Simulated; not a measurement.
The structure in question:

```cif
data_structure
_symmetry_space_group_name_H-M 'A m m 2'
_symmetry_Int_Tables_number 38
_cell_length_a 4.0591
_cell_length_b 4.0125
_cell_length_c 4.0125
_cell_angle_alpha 90.000
_cell_angle_beta 90.000
_cell_angle_gamma 90.000
_cell_volume 65.35
loop_
_atom_site_label
_atom_site_type_symbol
_atom_site_symmetry_multiplicity
_atom_site_Wyckoff_symbol
_atom_site_fract_x
_atom_site_fract_y
_atom_site_fract_z
_atom_site_occupancy
Ti1 Ti 2 b 0.50000 0.50000 0.97508 1
Al1 Al 2 a 0.00000 0.50000 0.50000 1
```

Summarise the structure in words.

Answer. It has the composition TiAl. Space group: Amm2 (No. 38). Lattice: base-centred orthorhombic. The cell holds 4 atoms (2 Ti, 2 Al), Z = 2. Each Ti is bonded to eight Al and four Ti in a cuboctahedral arrangement (2.78 to 2.92 Å to Al, 2.84 Å to Ti). Around each Al lie eight Ti and four Al in a cuboctahedral arrangement (2.78 to 2.92 Å to Ti, 2.84 Å to Al). The bonds build a three-dimensional framework.

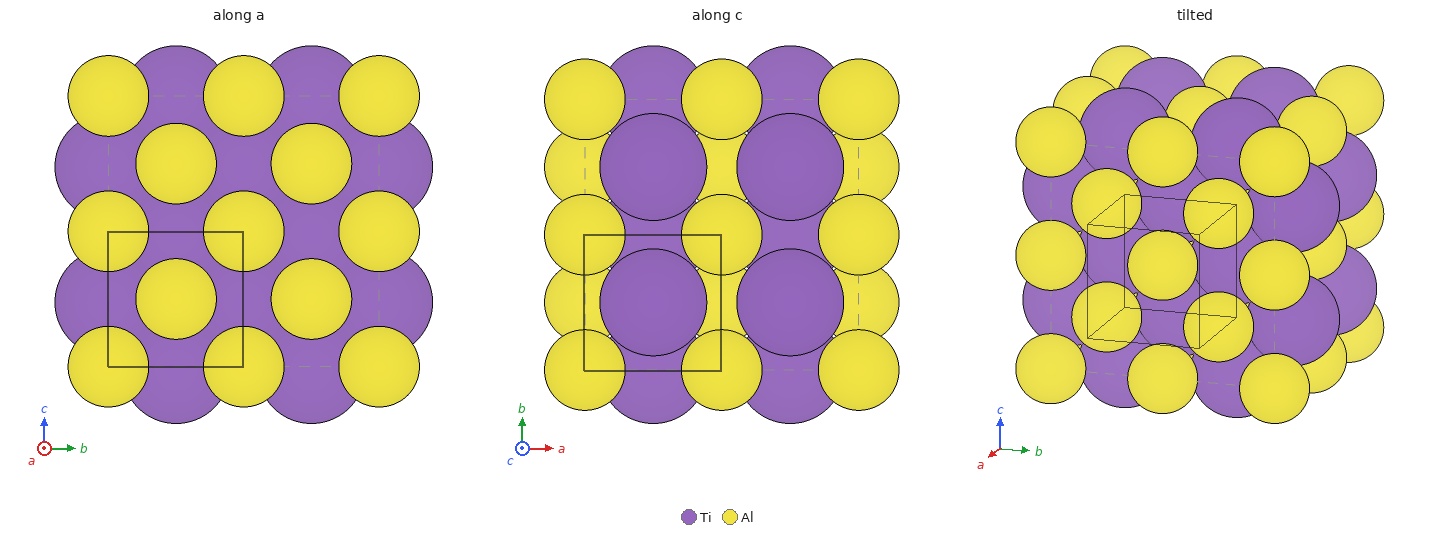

View along the a axis, along the c axis and slightly off an axis, drawn as a space-filling model. Shown are 2×2×2 repeats of the conventional unit cell, one of them outlined in solid lines.

The starting point was a structure as deposited in the Crystallography Open Database. The cell was then strained or its atoms displaced on purpose. It was run through an electronic-structure code as a DFT input.

At this level of theory the cell isn't at rest (stretched, at -7 GPa), so its distances can differ from those at equilibrium, the more so the softer the solid.

Run time: the LDA single point behind this (2 atoms in its input) took 9.6 s (wall time) on one thread of Intel Xeon 6975P-C (Granite Rapids), with a peak memory of 0.58 GiB. The command was `dft run input.yaml --threads 1 --pin off --max-ram 2560MiB --backend cpu --events-out ev --progress --plain --runs-dir out`. The host was shared, and the program was a development build.
